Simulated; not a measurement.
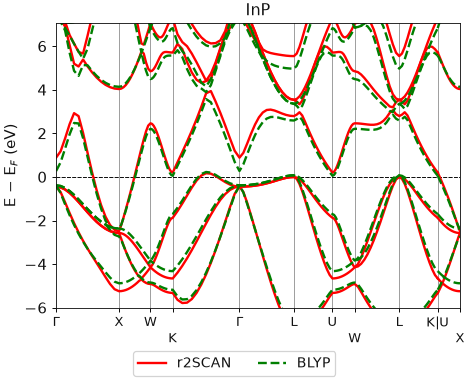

Band structures of rocksalt InP, space group Fm-3m, 2 atoms in the primitive cell (cubic a = 5.538 Å), by two methods on the same cell. Each is counted from its own Fermi level.

### What changes from one method to the other?

Both give a metal. Levels within 1 eV of the Fermi level in either run differ by 0.12 eV on average and by 0.61 eV at most (at Γ). Filled levels 1 to 5 eV under it lie 0.17 eV higher on average in BLYP than in r2SCAN.

Settings. r2SCAN: built-in PAW, no spin polarisation, no spin-orbit coupling, 8×8×8 k mesh, 500 eV cutoff, Fermi-Dirac smearing of 0.05 eV. BLYP: built-in PAW, no spin polarisation, no spin-orbit coupling, 8×8×8 k mesh, 420 eV cutoff, Fermi-Dirac smearing of 0.05 eV.

Bands are joined in order of energy. The cell is at −2 GPa in r2SCAN and 5 GPa in BLYP. Spin-orbit coupling is left out, which matters for In. The PAW data sets were made with another functional. The k mesh is thin for a metal, so its Fermi level is uncertain. The usual form of InP is zincblende.

Wall time of the runs with 2 atoms in the input: BLYP band structure, 1.7 s; r2SCAN band structure, 4.3 s. They ran on 2 threads of Arm Neoverse V2. This isn't a like-for-like benchmark. The hosts were shared, so the times are rough. The program was a development build.
